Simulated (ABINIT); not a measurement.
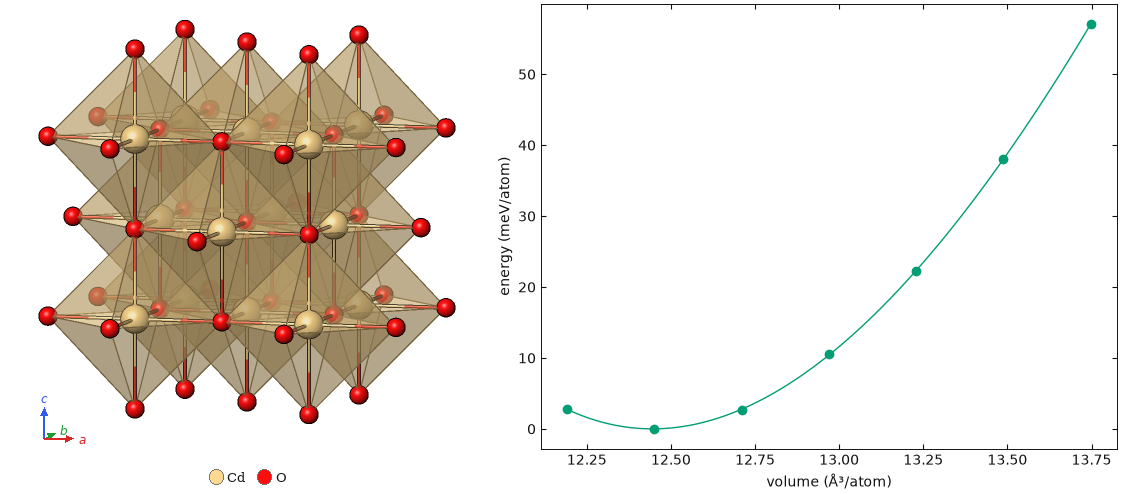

Plotted: energy against volume for CdO, space group Fm-3m (No. 225). The conventional cell is drawn beside the plot.

Cell as given: a = 3.323 Å, b = 3.323 Å, c = 3.323 Å, α = 60.00°, β = 60.00°, γ = 60.00°; 2 atoms.

Calculation (ABINIT 10.8.3): plane-wave DFT, no spin polarisation; energies at scaled volumes of the given cell, shape and fractions fixed, counted from the fit's minimum, third-order Birch-Murnaghan fit. Level: LDA.

- k mesh: 10×10×10
- occupations: Fermi–Dirac
- smearing width: 0.05 eV
- potentials: JTH PAW LDA v2.0
- wave cutoff: 489.8 eV
- program settings: ecut fine grid 979.61 eV

Tabulate the plotted points.

| volume (Å³/atom) | energy (meV/atom) |
| --- | --- |
| 12.19 | 2.76 |
| 12.45 | −0.01 |
| 12.71 | 2.71 |
| 12.97 | 10.52 |
| 13.23 | 22.32 |
| 13.49 | 37.99 |
| 13.75 | 57.10 |

Caveats: pressures at fixed basis lie under the slope of the energies; the cutoff is too low for a sound stress, which is left out.

Timing: the LDA equation of state behind this (2 atoms in its input) took 86 s of wall time on one thread of Arm Neoverse V1. Launch command: `abinit run.abi > log 2>&1`. The host was shared with other jobs.
